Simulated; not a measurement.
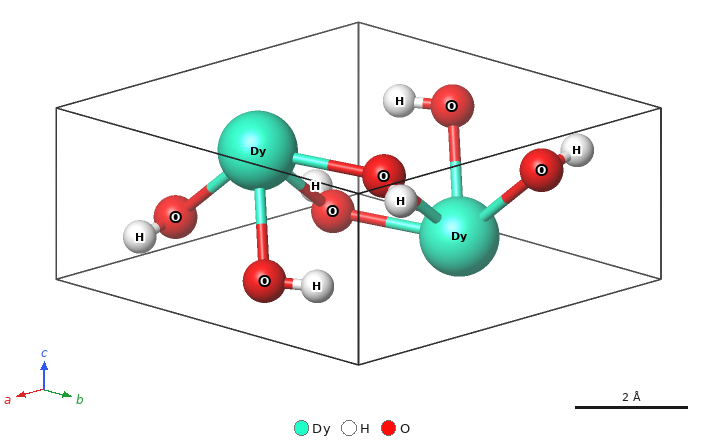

The crystal in a ball-and-stick representation, seen along [111]. Lines trace the edges of the conventional unit cell.

Cell dimensions are a = 6.25 Å, b = 6.25 Å, c = 3.52 Å, α = 90.00°, β = 90.00°, γ = 120.00°.

Q: Read off the composition.

A: DyH₃O₃. The cell holds 2 Dy, 6 H, 6 O, counting shared atoms by their share.

Q: What are the neighbours of H?

A: One O at about 1.0 Å.

Q: What extended units do the bonds make?

A: The bonds build a three-dimensional framework.

The structure was taken from a structure listed in the Materials Project. Earlier steps of the study may have refined or changed the cell and positions. It was the input of a calculation with the program.

At this level of theory the cell isn't at rest (compressed, at 6 GPa), so its distances can differ from those at equilibrium, the more so the softer the solid.

Run time: the run behind this (14 atoms in its input) took 1.7 min of wall time on one thread of Arm Neoverse V1. The host was shared with other jobs. The program was a development build.
